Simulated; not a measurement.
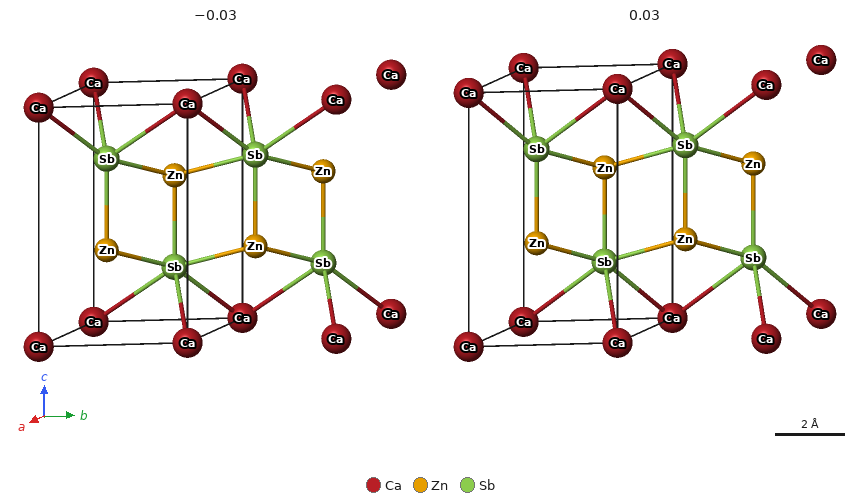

Crystalline CaZn2Sb2 (set up in P-3m1), under strain along c alone (the other axes held, atoms relaxed), with energies (extrapolated to zero smearing) counted from the relaxed crystal, which is the row at zero. The picture shows the first and the last member. Style: ball-and-stick. Shown: the cell of the calculation, repeated 1 × 2 × 1 with one cell outlined, slightly off an axis.

Computed with an electronic-structure code: DFT PBEsol, scalar-relativistic, plane waves, PAW. Set-up: plane-wave cutoff 420 eV; k-point mesh 12 × 12 × 6; occupations gaussian; smearing width 0.1 eV; no spin polarisation; atoms relaxed in a fixed cell; force threshold 0.008 eV/Å.

```tsv
strain	energy (meV/atom)	a (Å)	c (Å)
−0.03	5.55	4.411	7.123
−0.02	2.41	4.411	7.196
−0.01	0.59	4.411	7.270
0.0	0.00	4.411	7.343
0.01	0.60	4.411	7.416
0.02	?	?	?
0.03	5.22	4.411	7.563
```

Fill in the missing row.

Answer. A parabola through three neighbouring rows (0.0, 0.01, 0.03) gives, with Lagrange weights, (−0.3333)(0.00) + (1.0000)(0.60) + (0.3333)(5.22) = 2.34 meV/atom. The calculation gives 2.36 meV/atom (a = 4.411 Å, c = 7.490 Å). The estimate is 0.02 meV/atom too low. From the first member to the last: Ca–Sb 3.122 → 3.216 Å, Sb–Zn 2.726 → 2.801 Å, Sb–Zn 2.665 → 2.680 Å.

The whole series:

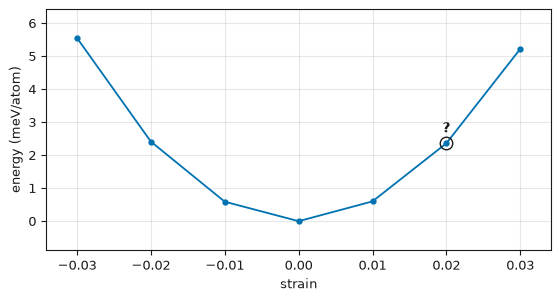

Whether another phase lies lower wasn't checked.

Wall times with 5 atoms in the input, where recorded: PBEsol single point, 30 s; PBEsol relaxation (6 runs), 1.8 to 2.7 min each. They ran on one thread of Arm Neoverse V1. Launch command: `dft run input.yaml --threads 1 --pin off --max-ram 2560MiB --backend cpu --events-out ev --progress --plain --runs-dir out`. The times give a sense of scale, and aren't a controlled comparison. The hosts were shared, and the program was a development build.
